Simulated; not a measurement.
## Rh: a changed input and its effect

System: Rh (P6₃/mmc, 2 atoms in the cell).
Method of run A: DFT PBE, scalar-relativistic, plane waves, PAW, no spin polarisation.

The structure derives from a Materials Project entry. Text and figures count atoms from 1; the logs count them from 0 in places.

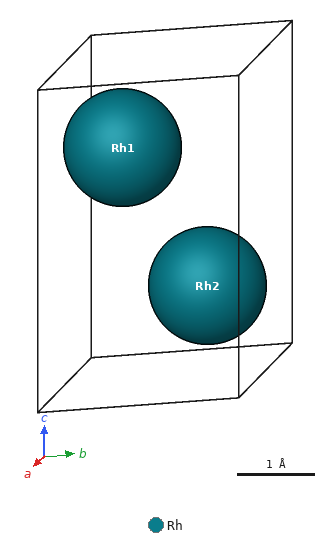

Figure 1. The input geometry (spheres-only view of the cell of the calculation, seen slightly off an axis; atoms are numbered from 1 in the order of the input).

### Input, run A
```yaml
crystal:
  lattice:
    - [2.7101980974, 0.0, 0.0]
    - [-1.3550990487, 2.3471004016, 0.0]
    - [0.0, 0.0, 4.3633779718]
  atoms:
    - { symbol: Rh, position: [0.6666666667, 0.3333333333, 0.75] }
    - { symbol: Rh, position: [0.3333333333, 0.6666666667, 0.25] }
basis:
  ecutwfc: 420
kpoints:
  mp_grid: { grid: [18, 18, 10] }
hamiltonian:
  xc: pbe
scf:
  occupations: { method: fermi_dirac, width: 0.15 }
output:
  forces: true
  stress: true
  eigenvalues: true
  write_density: true
  write_potential: true
  elf: true
  volumetric_format: npy
relax:
  adjacent_minimum: "off"
  f_tol: 0.001
  max_steps: 60
  cell: { stress_tol: 0.01, fix: [volume] }
```

Launched with:
```bash
dft run input.yaml --threads 1 --pin off --max-ram 3072MiB --backend cpu --events-out ev --progress --plain --runs-dir out
```

Hardware: 1 thread of AMD EPYC (Zen 5), 32 GiB of memory available, shared host.

### Output, shortened to warnings, some set-up lines, iterations and results (run A)
```
Basis set: ecut = 420 eV, 549 PW (Γ), exchange–correlation on 40×40×60 points (8 copies of the dense FFT grid, shifted against one another)
Symmetry: 24 space group operations
k-points: 222 of 3240
Initial density: superposition of atomic densities (neutral atoms: chi_scale 0, normalization atom), corrected by the library's trained network
[...]
SCF iter   1: F=—  HF=-12805.816937 eV  |F-HF|=—  |Δ(HF+E_count)|=         —  Δρ=6.78e-3  dr2=2.12e-3  ethr=1.77e-3  ⟨swp⟩=4.6  Hψ=17637  notcnv=0
SCF iter   2: F=—  HF=-12805.819643 eV  |F-HF|=—  |Δ(HF+E_count)|=   2.71e-3  Δρ=3.81e-3  dr2=6.98e-4  ethr=6.23e-6  ⟨swp⟩=2.0  Hψ=8482  notcnv=0
SCF iter   3: F=—  HF=-12805.820375 eV  |F-HF|=—  |Δ(HF+E_count)|=   7.32e-4  Δρ=5.90e-4  dr2=7.80e-5  ethr=2.05e-6  ⟨swp⟩=2.0  Hψ=6454  notcnv=0
SCF iter   4: F=—  HF=-12805.820361 eV  |F-HF|=—  |Δ(HF+E_count)|=   1.37e-5  Δρ=1.88e-4  dr2=2.98e-6  ethr=2.29e-7  ⟨swp⟩=2.2  Hψ=7388  notcnv=0
SCF iter   5: F=—  HF=-12805.820361 eV  |F-HF|=—  |Δ(HF+E_count)|=   1.79e-7  Δρ=5.52e-5  dr2=7.04e-7  ethr=8.77e-9  ⟨swp⟩=2.2  Hψ=7809  notcnv=0
[... 16 lines ...]
SCF iter   6: F=-12805.820373 eV  HF=-12805.820373 eV  |F-HF|=3.64e-12  |Δ(HF+E_count)|=  1.82e-12  Δρ=9.05e-9  dr2=3.57e-15  ethr=2.35e-15 (applied; sched 1.00e-12)  …
SCF iter   7: F=-12805.820373 eV  HF=-12805.820373 eV  |F-HF|=3.64e-12  |Δ(HF+E_count)|=  7.28e-12  Δρ=1.42e-9  dr2=1.57e-16  ethr=2.35e-15 (applied; sched 1.00e-12)  …
SCF iter   8: F=-12805.820373 eV  HF=-12805.820373 eV  |F-HF|=3.64e-12  |Δ(HF+E_count)|=  3.64e-12  Δρ=2.54e-10  dr2=3.73e-18  ethr=1.00e-12  ⟨swp⟩=1.0  Hψ=10222  notcnv=0
SCF 3 converged in 8 iterations: F = -12805.820373 eV  dr2 = 3.73e-18
relax step   3: F+E_penalty+E_count = -12805.82037299 eV  Δ(F+E_penalty+E_count) = -2.857e-6 eV  max|allowed force component| = 1.110e-16 eV/Å  Δτ_max = 0.0000 Å  P = +5.284 …
basis re-selected at this cell: Δ(F+E_penalty+E_count) = -2.857e-6 eV, ΔP = -0.000 GPa vs the last step (what re-selecting the basis moved, of the pressure what is left beyond the Pulay correction that the steps carried, after the strain that the cell walked since its last selection, with what the …
SCF converged after 8 iterations
Free energy (F): -12805.820373 eV
Harris-Foulkes:  -12805.820373 eV  (|F-HF|=3.64e-12)
Internal energy: -12805.576414 eV  (E = F + TS)
E sigma→0 (E₀):  -12805.698393 eV
Entropy (-TS):   -0.243959 eV (-121.980 meV/atom)
Fermi energy:    22.204339 eV
--- Per-component energies (eV) ---
  E_band       = -177.321433
  E_kinetic    = 1146.832732
  E_local      = -3151.496154  (includes V_loc(G=0)·N_el)
  E_nonlocal   = 709.452733
  E_hartree    = 1108.678659
  E_xc         = -443.848347
  E_vxc        = -557.211948  (∫ρ·V_xc dr)
  E_paw        = -7173.891241  (= ΣΔE_a)
  E_vpaw       = -542.257835  (= ΣTr[D̂ρ^β])
  E_aug_tail   = 0.001722  (compensation charges beyond the density's cutoff)
  E_ewald      = -5001.306517
  E_smearing   = -0.243959  (= −TS)
  E_closure    = 0.000000  (closes the sum)
  Σ components = -12805.820373   (vs F -12805.820373, Δ=0.00e0)
--- Forces (eV/Å), atoms counted from 1 ---
  atom   1  Rh     0.00000000     0.00000000     0.00000000
  atom   2  Rh     0.00000000    -0.00000000    -0.00000000
  max |Σ_I F_I| component: 0.00e0 eV/Å
--- Stress (GPa, compression-positive) ---
        5.286735       0.000000       0.000000
       -0.000000       5.286735      -0.000000
        0.000000      -0.000000       5.278412
  P = ⅓ Tr σ = 5.2840 GPa (52.840 kbar)
--- Relaxed structure (2 steps of the walk, 2 accepted, 1 SCFs on fresh bases) ---
  F+E_penalty+E_count = -12805.82037299 eV   max|allowed force component| = 1.110e-16 eV/Å   (the final SCF, on the basis selected at the relaxed cell)
  cell:  # Å, volume = 27.7559 Å³
    - [2.7094731203097786, 0.0, 2.873239037899911e-35]
    - [-1.3547365601548893, 2.346472553059359, 3.5399764769830097e-35]
    - [4.6258714216549155e-35, 9.251742843309831e-35, 4.365713313058812]
  atoms:
    - { symbol: Rh, position: [0.6666666666666665, 0.33333333333333326, 0.75] }
    - { symbol: Rh, position: [0.33333333333333326, 0.6666666666666665, 0.25] }
```

The input of run B differs as follows (lines with − go, lines with + come):
```diff
+  max_iter: 80
-  write_density: true
-  write_potential: true
-  elf: true
-  volumetric_format: npy
+magnetization:
+  spin_polarized: true
+  initial_magnetization: 7
```

What does this change do to the results?

The energy is the same within 0.01 meV per atom. With spin allowed, the absolute moment of the cell comes to 0.00 μB. The SCF takes 24 iterations over all geometry steps against 20. On the same kind of shared host run B took about 2.7 times as long. The two runs start from different initial densities, which also moves the count.

### Output, shortened to warnings, some set-up lines, iterations and results (run B)
```
Warning: where an SCF of this run starts from atoms to list the orders of its open shells, Rh (sites 0, 1, from 0) starts with 2.00 μB on its 4d shell and 1.00 μB on its 5s shell, in the place of the 3.50 μB that the deck gives it: its open shells can hold no more by Hund's first rule. To start from spheres of the given moment, type scf.initial_density.shell_occupations: []
WARN: the starting moments were not kept: the SCF closed with an absolute magnetisation of 2.0e-6 μB, where they sum to 7 μB in size (2 sites). That is at most 0.1 of that sum. Measured as dr2_m measures the in/out step, that magnetisation stands 1.4e-12 eV from none, at or under the dr2_threshold of 1.0e-7 eV: it is no larger than a step whose dr2_m would equal this threshold. The system may …
Basis set: ecut = 420 eV, 549 PW (Γ), exchange–correlation on 40×40×60 points (8 copies of the dense FFT grid, shifted against one another)
Symmetry: 24 space group operations
k-points: 222 of 3240
Initial density: superposition of atomic densities (chi_scale 0.1, normalization cell)
[...]
SCF iter   1: F=—  HF=-12792.551834 eV  |F-HF|=—  |Δ(HF+E_count)|=         —  Δρ=1.06e-1 (↑2.69e-2 ↓1.06e-1)  dr2=2.97e0  dr2_m=8.35e-1  M=7.000 μB ∫|m|=7.000 μB  β_m=0.30  …
SCF iter   2: F=—  HF=-12803.755750 eV  |F-HF|=—  |Δ(HF+E_count)|=         —  Δρ=7.60e-2 (↑7.60e-2 ↓5.98e-2)  dr2=9.92e-1  dr2_m=9.58e-1  M=3.114 μB ∫|m|=3.114 μB  β_m=0.30  …
SCF iter   3: F=—  HF=-12804.234476 eV  |F-HF|=—  |Δ(HF+E_count)|=   4.79e-1  Δρ=4.97e-2 (↑4.97e-2 ↓4.64e-2)  dr2=1.12e-1  dr2_m=5.52e-1  M=2.908 μB ∫|m|=2.908 μB  β_m=0.48  …
SCF iter   4: F=—  HF=-12806.417971 eV  |F-HF|=—  |Δ(HF+E_count)|=         —  Δρ=1.04e-1 (↑1.04e-1 ↓9.53e-2)  dr2=3.57e-2  dr2_m=2.51e0  M=0.329 μB ∫|m|=0.329 μB  β_m=1.00  …
SCF iter   5: F=—  HF=-12805.852777 eV  |F-HF|=—  |Δ(HF+E_count)|=   5.65e-1  Δρ=1.35e-2 (↑6.41e-3 ↓1.35e-2)  dr2=7.64e-2  dr2_m=8.42e-3  M=0.107 μB ∫|m|=0.107 μB  β_m=0.48  …
[... 20 lines ...]
SCF iter   4: F=—  HF=-12805.820373 eV  |F-HF|=—  |Δ(HF+E_count)|=  1.82e-11  Δρ=1.00e-7 (↑1.00e-7 ↓3.81e-8)  dr2=1.77e-12  dr2_m=8.31e-13  M=-0.000 μB ∫|m|=0.000 μB  …
SCF iter   5: F=—  HF=-12805.820373 eV  |F-HF|=—  |Δ(HF+E_count)|=    0.00e0  Δρ=2.04e-8 (↑9.21e-9 ↓2.04e-8)  dr2=6.02e-14  dr2_m=4.57e-14  M=-0.000 μB ∫|m|=0.000 μB  …
SCF iter   6: F=-12805.820373 eV  HF=-12805.820373 eV  |F-HF|=0.00e0  |Δ(HF+E_count)|=    0.00e0  Δρ=1.10e-8 (↑7.69e-9 ↓1.10e-8)  dr2=9.32e-14  dr2_m=8.31e-16  M=-0.000 μB …
SCF 3 converged in 6 iterations: F = -12805.820373 eV  dr2 = 9.32e-14
relax step   3: F+E_penalty+E_count = -12805.82037299 eV  Δ(F+E_penalty+E_count) = -2.857e-6 eV  max|allowed force component| = 2.544e-17 eV/Å  Δτ_max = 0.0000 Å  P = +5.284 …
basis re-selected at this cell: Δ(F+E_penalty+E_count) = -2.857e-6 eV, ΔP = -0.000 GPa vs the last step (what re-selecting the basis moved, of the pressure what is left beyond the Pulay correction that the steps carried, after the strain that the cell walked since its last selection, with what the …
SCF converged after 6 iterations
Magnetization: -0.0000 μB (17.0000 up, 17.0000 down)
Absolute magnetization: 0.0000 μB (∫|ρ↑−ρ↓|, with the PAW one-centre terms)
Spin contamination: 0.0000 ħ² per cell (⟨S²⟩ above its minimum at these occupations)
Per-site moments (μB) at R_I (Å): [(-5.1760895640056654e-8, 1.1077714683670217), (-5.1760895480639203e-8, 1.1077714683670217)]
Free energy (F): -12805.820373 eV
Harris-Foulkes:  -12805.820373 eV  (|F-HF|=0.00e0)
Internal energy: -12805.576414 eV  (E = F + TS)
E sigma→0 (E₀):  -12805.698393 eV
Entropy (-TS):   -0.243959 eV (-121.980 meV/atom)
Fermi energy:    22.204339 eV
--- Per-component energies (eV) ---
  E_band       = -177.321426
  E_kinetic    = 1146.832729
  E_local      = -3151.496127  (includes V_loc(G=0)·N_el)
  E_nonlocal   = 709.452725
  E_hartree    = 1108.678643
  E_xc         = -443.848347
  E_vxc        = -557.211949  (∫ρ·V_xc dr)
  E_paw        = -7173.891237  (= ΣΔE_a)
  E_vpaw       = -542.257833  (= ΣTr[D̂ρ^β])
  E_aug_tail   = 0.001722  (compensation charges beyond the density's cutoff)
  E_ewald      = -5001.306521
  E_smearing   = -0.243959  (= −TS)
  E_closure    = 0.000000  (closes the sum)
  Σ components = -12805.820373   (vs F -12805.820373, Δ=0.00e0)
--- Forces (eV/Å), atoms counted from 1 ---
  atom   1  Rh     0.00000000     0.00000000     0.00000000
  atom   2  Rh    -0.00000000    -0.00000000    -0.00000000
  max |Σ_I F_I| component: 4.63e-18 eV/Å
--- Stress (GPa, compression-positive) ---
        5.286751       0.000000      -0.000000
        0.000000       5.286751       0.000000
       -0.000000       0.000000       5.278377
  P = ⅓ Tr σ = 5.2840 GPa (52.840 kbar)
--- Relaxed structure (2 steps of the walk, 2 accepted, 1 SCFs on fresh bases) ---
  F+E_penalty+E_count = -12805.82037299 eV   max|allowed force component| = 2.544e-17 eV/Å   (the final SCF, on the basis selected at the relaxed cell)
  cell:  # Å, volume = 27.7559 Å³
    - [2.709472942044657, 0.0, 2.154929278424933e-35]
[...]
```

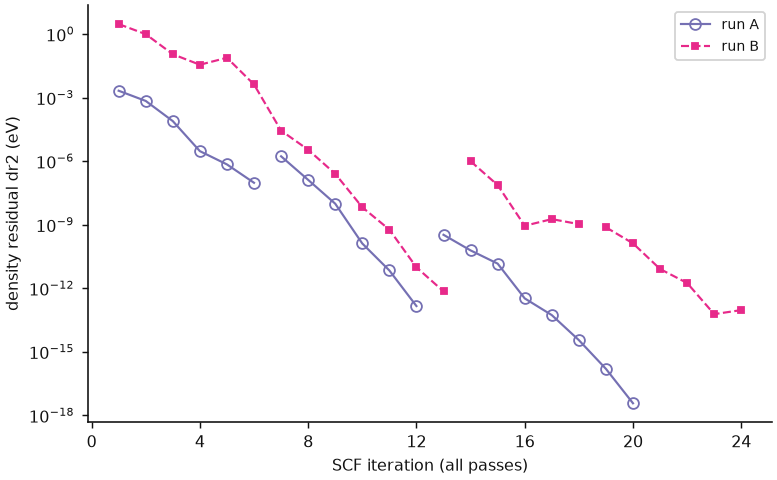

Figure 2. Convergence of the two runs: density residual dr2 against the SCF iteration. A break in a curve parts two SCF passes. Run A takes 20 iterations in all, and run B takes 24.

### The two runs side by side

| quantity | run A | run B |
| --- | --- | --- |
| outcome | converged | converged |
| free energy per atom (eV) | −6402.9102 | −6402.9102 |
| energy per atom, smearing taken to zero (eV) | −6402.8492 | −6402.8492 |
| gap on the mesh (eV) | 0.00 | 0.00 |
| pressure (GPa) | 5.28 | 5.28 |
| largest force (eV/Å) | 0.000 | 0.000 |
| SCF iterations | 20 | 24 |
| irreducible k-points | 222 | 222 |
| net moment of the cell (μB) | – | 0.00 |
| absolute moment of the cell (μB) | – | 0.00 |
| wall time (shared host) | 9.3 s | 25 s |

For both runs: Results are sensitive to the k-point mesh. For run A: The cell is under a pressure of 5.3 GPa at this level, so it is not at its volume of zero pressure. For run B: A setting was made wrong on purpose: a spin that needn't suit the system (`magnetization`). It hardly changed the energy here: the run converged to that of the sound run within 1 meV per atom. Warnings: starting moments were lost or changed.
